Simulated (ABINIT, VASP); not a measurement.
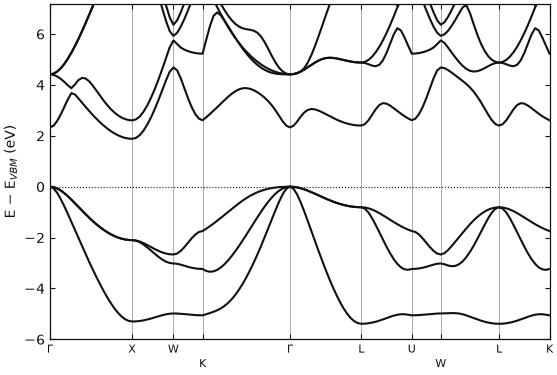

Band structure. Energies are counted from the top of the valence band. The path runs straight from each named point to the next.

Q: Which system does the plot belong to?
A. Al₂O₃, space group P-3m1 (No. 164), 5 atoms in the cell (a = 3.017 Å, c = 7.575 Å (hexagonal axes)); PBE
B. zincblende AlAs, space group F-43m, 2 atoms in the primitive cell (cubic a = 5.661 Å); HCTH407
C. zincblende GaAs, space group F-43m, 2 atoms in the primitive cell (cubic a = 5.663 Å); TB-mBJ

A: B. The material is gapped. The gap along this path is 1.88 eV and indirect, from the valence-band top at Γ to the conduction-band bottom at X; the smallest direct gap is 2.33 eV, at Γ. Three bands meet at the valence-band top at Γ: it is triply degenerate (spin aside). The top valence band spans 2.7 eV and the lowest conduction band 2.8 eV. A face-centred cubic lattice: the path Γ–X–W–K–Γ–L–U–W–L–K runs through the special points of its Brillouin zone.

Level of theory: HCTH407, JTH PAW PBE v2.0, no spin polarisation, no spin-orbit coupling, 8×8×8 k mesh, 544 eV cutoff; code ABINIT.

The PAW data sets were made with another functional. Spin-orbit coupling is left out, which matters for As. LDA, GGA and most meta-GGA functionals understate gaps. The cell is at 3 GPa in this functional.

Wall times: HCTH407 band structure in ABINIT (2 atoms), 45 s on one thread of AMD EPYC 9R45 (Zen 5). Each time covers all that its run computed. The hosts were shared with other jobs.
